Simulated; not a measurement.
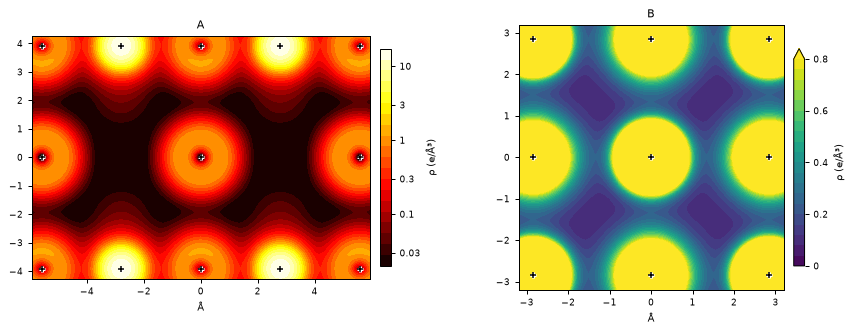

The valence electron density of 2 systems, each on a plane through atoms (crosses mark nuclei in the plane).

Computed with DFT PBEsol, scalar-relativistic, plane waves, PAW.

System 1: YSe, the (100) plane of the conventional cell. Space group Fm-3m; computed without spin polarisation.

System 2: CsHgBr$_{3}$, the (101̄) plane of the conventional cell. Space group P4/mmm; changed on purpose from its base cell (biaxial strain in the a-b plane, c and atoms relaxed: +1.0 %).

Which map belongs to which system?

Answer. Panel A is system 2, CsHgBr$_{3}$: the plane holds Cs, Hg and Br. Cs–Br (3.92 Å): ρ is about 0.04 e/Å³ halfway. Panel B is system 1, YSe: the plane holds Y and Se. Y–Se (2.84 Å): ρ at the midpoint is about 0.25 e/Å³.

Cost: of two timed runs behind this (PBEsol cell relaxation; inputs of 2 to 5 atoms), the shorter took 20 s of wall time and the longer 55 s, on one thread of Arm Neoverse V1. The hosts were shared, and the program was a development build.
